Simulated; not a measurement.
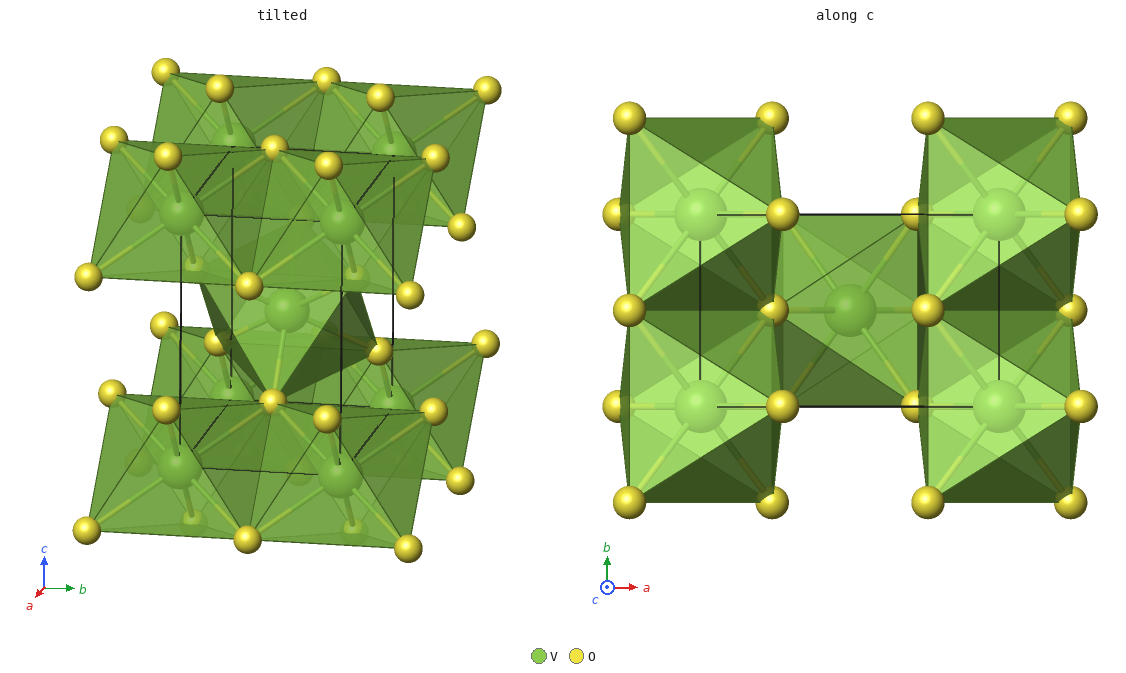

The image is a polyhedral drawing of a crystal, viewed slightly off an axis and along the c axis. Lines trace the edges of the conventional unit cell. A few atoms beyond the faces are included. Cell: a = 4.51 Å, b = 2.90 Å, c = 4.62 Å, α = 90.00°, β = 91.79°, γ = 90.00°.

Starting structure: an entry, possibly a prediction, of the Crystallography Open Database. Earlier steps of the study may have refined or changed the cell and positions. It was run through an electronic-structure code as a DFT input.

Characterise what is shown.

Answer. Its composition is VO2. The symmetry is that of P2/m (No. 10), on a primitive monoclinic lattice. The cell comprises 2 formula units: 2 V, 4 O. The polyhedra are VO6 octahedra; they share corners and edges. V is surrounded by six O in a distorted octahedral arrangement at about 1.8 to 2.1 Å. O bonds to three V at about 1.8 to 2.1 Å. Some metal-metal contacts may not be counted. The bonds build a three-dimensional framework.

The numbers come from DFT PBE, scalar-relativistic, plane waves, PAW, using a 420 eV plane-wave basis, k-points on an 8×12×8 grid, Gaussian smearing of 0.1 eV, collinear spins.

Which atoms carry magnetic moments in this run, and how do they order?

Answer. The state reached is ferromagnetic. Sizes: V 0.7 to 0.8 μB; net moment 2.0 μB in the run's cell of 6 atoms.

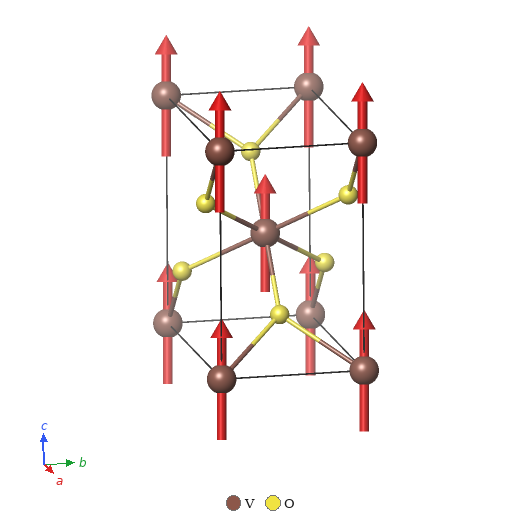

Site moments above 0.25 μB as arrows, small induced ones on non-metal atoms left out (red along the largest or up, blue against, purple across). The run's cell of 6 atoms is drawn.

How large a gap does the method give, if there is one?

Answer. No gap: in this calculation bands cross the Fermi level.

Is this the optimised geometry for these settings?

Answer. No. The largest force is 2.05 eV/Å, on O. The pressure is -2.2 GPa. The stress isn't hydrostatic: its largest component is 7.9 GPa in size.

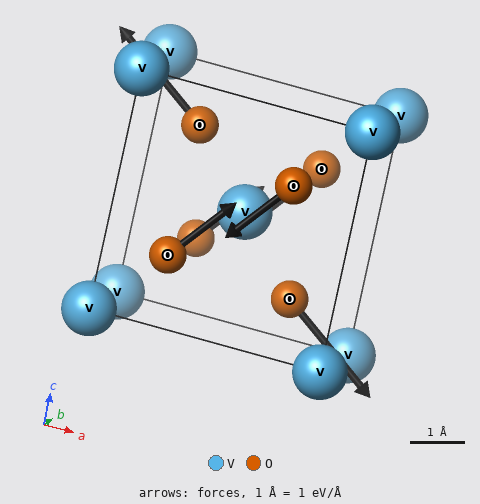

The forces as arrows. The run's cell of 6 atoms is drawn.

The PBE single point behind this (6 atoms in its input) took 47 s (wall time) on one thread of Intel Xeon Platinum 8488C (Sapphire Rapids), with a peak memory of 0.91 GiB. Command: `dft run input.yaml --threads 1 --pin off --max-ram 2560MiB --backend cpu --events-out ev --progress --plain --runs-dir out`. The host was shared, so the time is rough. The program was a development build.
